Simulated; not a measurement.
The calculation's input:

```
crystal:
  lattice:
    - [3.7450696806, 0.0, 0.0]
    - [0.0, 3.7450696806, 0.0]
    - [0.0, 0.0, 5.1594444721]
  atoms:
    - { symbol: Zr, position: [0.0, 0.0, 0.0] }
    - { symbol: Zr, position: [0.5, 0.5, 0.5] }
    - { symbol: O, position: [0.0, 0.5, 0.3104231538] }
    - { symbol: O, position: [0.0, 0.5, 0.8104231538] }
    - { symbol: O, position: [0.5, 0.0, 0.6895768462] }
    - { symbol: O, position: [0.5, 0.0, 0.1895768462] }
kpoints:
  mp_grid: { grid: [8, 8, 6] }
  band_path:
    path:
      - [0.0, 0.0, 0.0]
      - [0.0, 0.5, 0.0]
      - [0.5, 0.5, 0.0]
      - [0.0, 0.0, 0.5]
      - [0.0, 0.5, 0.5]
      - [0.5, 0.5, 0.5]
      - [0.213542, 0.21875, 0.0]
    npoints: 1
hamiltonian:
  xc: r2scan
scf:
  occupations: { method: fixed }
  n_extra_bands: 5
output:
  forces: true
  stress: true
  eigenvalues: true
  write_density: true
  write_potential: true
  elf: true
  volumetric_format: npy
```

Run with:

```sh
dft run input.yaml --threads 2 --pin off --max-ram 18432MiB --backend cpu --events-out ev --progress --plain --runs-dir out
```

Below, planes, directions and counts refer to the conventional cell (a = 3.75 Å, b = 3.75 Å, c = 5.16 Å, α = 90.00°, β = 90.00°, γ = 90.00°).

Space group P4₂/nmc; a cell that goes back to a database of computed crystals (as listed there, or changed since), not necessarily the ambient phase; started from the database structure prototype, which need not be the ambient phase; changed on purpose from its base cell (epitaxial xy strain +4.0%); computed pressure about −13 GPa in this cell.

The calculation used an electronic-structure code, DFT, r2SCAN, plane waves, PAW.

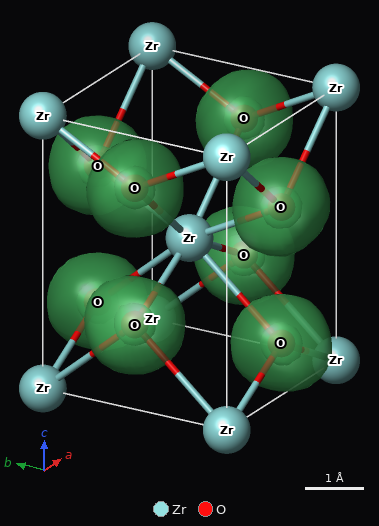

ZrO$_{2}$. Isosurface of the electron localisation function at 0.7 (green), seen at an oblique angle. Only the valence region is drawn (cores and ρ < 0.01 e/Å³ removed). Sticks mark near contacts.

In a PAW calculation such maps are meaningful between the atoms, not at the nuclei.

> What do the ELF domains correspond to?

The ELF exceeds this value in four regions wrapped around O (the valence shell of each), counted in one cell of 6 atoms. Regions shared between cells count once.

Values along some short contacts:
Zr–O (2.11 Å): the ELF peaks at about 0.85 in the valence shell of O, 0.6 Å from its nucleus, and drops to about 0.20 between the two atoms: no shared electron pair shows on this line.

> Does the calculation give a band gap?

It is gapped, with a Kohn–Sham gap of 3.8 eV on the k-point mesh (the band edges may lie off the mesh, which would make the gap smaller).

Cost: the r2SCAN single point behind this (6 atoms in its input) took 6.9 s of wall time on 2 threads of AMD EPYC 7R13 (Zen 3), with a peak memory of 0.69 GiB. The host was shared, so the time is rough. The program was a development build.
